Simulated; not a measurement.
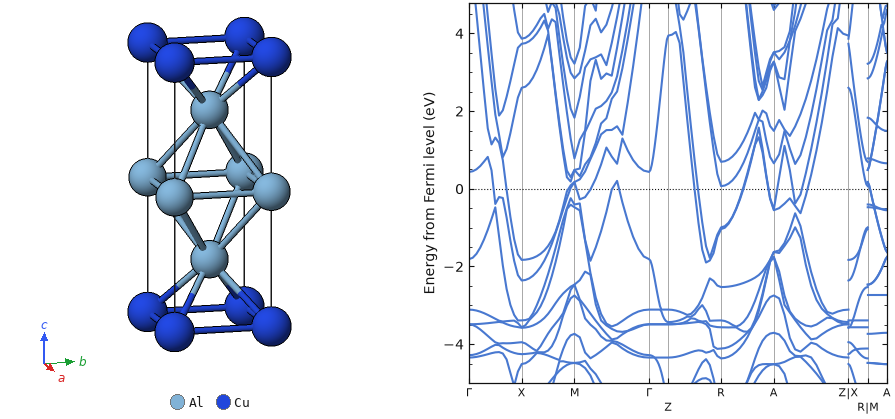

Band structure of Al₃Cu, space group P4/mmm, 4 atoms in the cell, beside the structure. Level of theory: DFT PBE, scalar-relativistic, plane waves, PAW, no spin polarisation, 16×16×6 k mesh, 420 eV cutoff. Energies are counted from the Fermi level.

A metal: 3 bands cross the Fermi level along this path. At Z the nearest levels lie 3.11 eV below and 3.94 eV above the Fermi level.

Time and hardware: a run of the PBE single point behind this took 36 s of wall time on one thread of Intel Xeon 6975P-C (Granite Rapids). Shared host; development build.
